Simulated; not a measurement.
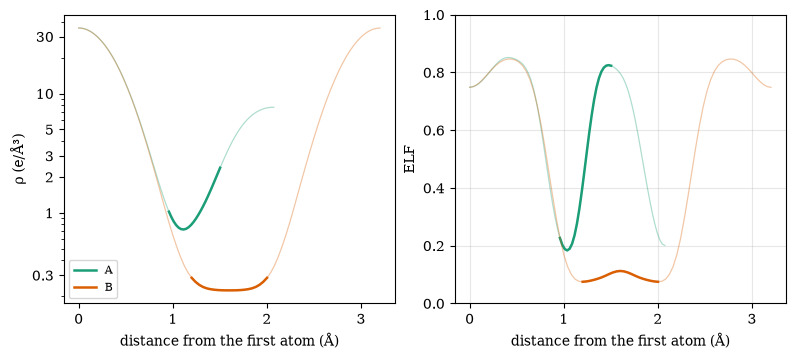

*HfO$_{2}$. Valence pseudo-density and electron localisation function along straight lines between neighbouring atoms. Thin, pale parts lie inside the atomic spheres.*

Space group P4₂/mnm; a cell that goes back to a database of computed crystals (as listed there, or changed since), not necessarily the ambient phase.

Method: Kohn-Sham DFT of a periodic cell, PBEsol with D3(BJ), built-in PAW.

The density is the valence pseudo-density of a PAW calculation; it isn't the true density close to the nuclei.

Q: Which curve belongs to which contact (Hf–Hf and Hf–O)? The first atom named is at distance zero.

A: Curve A: Hf–O (2.07 Å): the density is about 0.79 e/Å³ at the midpoint; the ELF peaks at about 0.85 in the valence shell of O, 0.6 Å from its nucleus, and drops to about 0.20 between the two atoms: no shared electron pair shows on this line. Curve B: Hf–Hf (3.20 Å): ρ at the midpoint is about 0.22 e/Å³; the ELF is about 0.10 at the midpoint (no localised pair shows between them).

A run of the PBEsol+D3(BJ) cell relaxation behind this (6 atoms in its input) took 28 s (wall time) on 2 threads of Intel Xeon at 2.1 GHz (Emerald Rapids), with a peak memory of 0.49 GiB. The host was shared, so the time is rough. The program was a development build.
